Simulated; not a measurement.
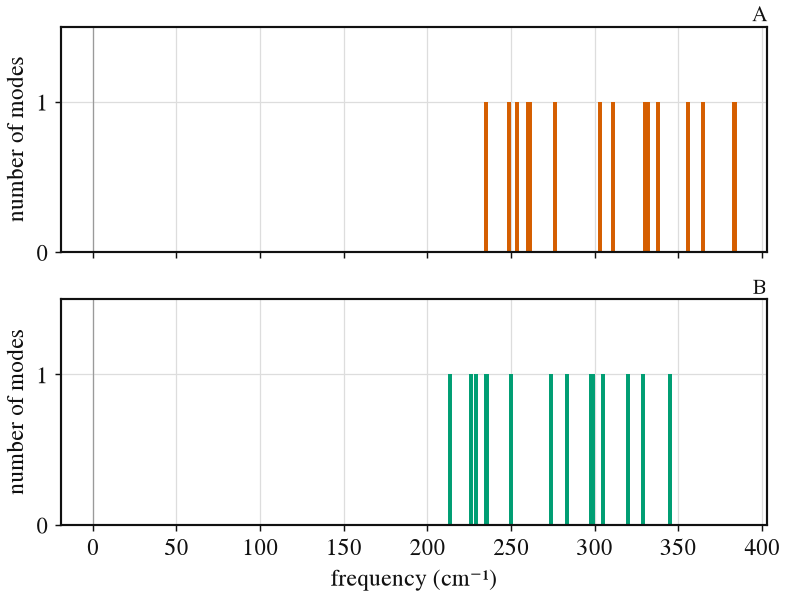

The figure compares two calculations of the zone-centre optical phonon frequencies (the three acoustic modes are left out). The first is for TiAl₂, space group Cmmm (No. 65).

Structure:
```cif
data_structure
_symmetry_space_group_name_H-M 'P 1'
_symmetry_Int_Tables_number 1
_cell_length_a 6.3809
_cell_length_b 6.3809
_cell_length_c 3.9947
_cell_angle_alpha 90.000
_cell_angle_beta 90.000
_cell_angle_gamma 144.100
_cell_volume 95.37
loop_
_atom_site_label
_atom_site_type_symbol
_atom_site_fract_x
_atom_site_fract_y
_atom_site_fract_z
_atom_site_occupancy
Ti1 Ti 0.65614 0.34386 0.00000 1
Ti2 Ti 0.34386 0.65614 0.00000 1
Al1 Al 0.00000 0.00000 0.00000 1
Al2 Al 0.82688 0.17312 0.50000 1
Al3 Al 0.17312 0.82688 0.50000 1
Al4 Al 0.50000 0.50000 0.50000 1
```

How it was computed, with an electronic-structure code: harmonic phonon frequencies at the zone centre with atoms at rest in the given cell, without the long-range term of polar modes, the three translations left out, imaginary frequencies are negative; plane waves with PAW datasets, Γ-centred k mesh. Level: PBEsol, no spin polarisation.

wave cutoff 420 eV; k mesh 10×10×10; occupations Fermi–Dirac; smearing width 0.15 eV; volume relative to the relaxed cell 1.02; phonon method linear response.

In the second, the cell is compressed by 6.5 % in volume, to 14.86 Å³/atom, with its shape relaxed.

> Which of A and B is the second calculation, and what did the change do?

A. The highest mode rises from 345.0 to 384.0 cm⁻¹ (+11 %) and the lowest optical mode rises from 213.5 to 235.0 cm⁻¹ (+10 %). The shift of the highest mode amounts to a Grüneisen parameter of 1.59.

For both, limits of the calculation: bands taken in; metal sensitive to the k mesh.

Run times: of two timed runs behind this (PBEsol phonon), the shorter needed 2.7 min of wall time and the longer 2.8 min, on 2 threads of Intel Xeon 6975P-C (Granite Rapids). Launch command: `dft run input.yaml --threads 2 --pin off --max-ram 6144MiB --backend cpu --events-out ev --progress --plain --runs-dir out`. The hosts were shared, and the program was a development build.
